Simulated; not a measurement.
System: HfO₂ (space group Fm-3m).

Calculation: plane-wave DFT, no spin polarisation; energies at scaled volumes of the given cell, shape and fractions fixed, counted from the fit's minimum, third-order Birch-Murnaghan fit. All runs: no spin polarisation.

- k mesh: 9×9×9
- occupations: Fermi–Dirac
- smearing width: 0.05 eV
- potentials: built-in PAW

Settings that differ: PBE: density cutoff 1680 eV, wave cutoff 420 eV; r2SCAN: density cutoff 2000 eV, wave cutoff 500 eV.

Predict the pressure against volume, with one curve for each functional. The cases: PBE; r2SCAN.

The fitted equilibrium volumes, smallest first, are r2SCAN 10.786, PBE 11.040 Å³/atom. The fitted bulk moduli, smallest first, are PBE 245.4, r2SCAN 271.0 GPa. For PBE, the pressure falls from 14.15 GPa at volume 10.48 Å³/atom to −14.58 GPa at 11.82 Å³/atom, and changes sign near 11.04 Å³/atom. For r2SCAN, the pressure falls from 8.20 GPa at volume 10.48 Å³/atom to −20.49 GPa at 11.82 Å³/atom, and changes sign near 10.79 Å³/atom.

PBE:
```tsv
volume (Å³/atom)	pressure (GPa)
10.48	14.15
10.71	8.02
10.93	2.51
11.15	-2.46
11.38	-6.92
11.60	-10.95
11.82	-14.58
```

r2SCAN:
```tsv
volume (Å³/atom)	pressure (GPa)
10.48	8.20
10.71	2.06
10.93	-3.46
11.15	-8.43
11.38	-12.88
11.60	-16.89
11.82	-20.49
```

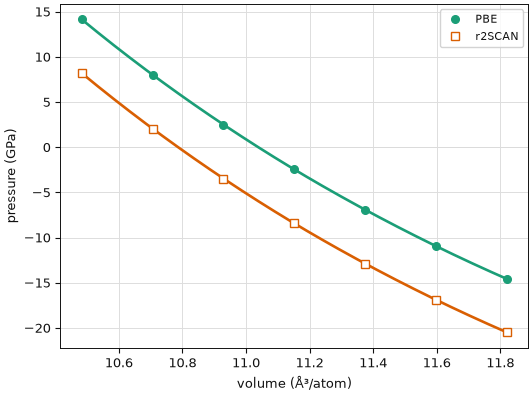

Wall time of the runs with 3 atoms in the input: PBE single point (7 runs), 1.4 to 1.8 s each; r2SCAN single point (7 runs), 3.9 to 4.8 s each; PBE equation of state, 11 s; r2SCAN equation of state, 30 s. They ran on 2 threads of Arm Neoverse N1. Each time covers all that its run computed. The hosts were shared, so the times are rough. The program was a development build.
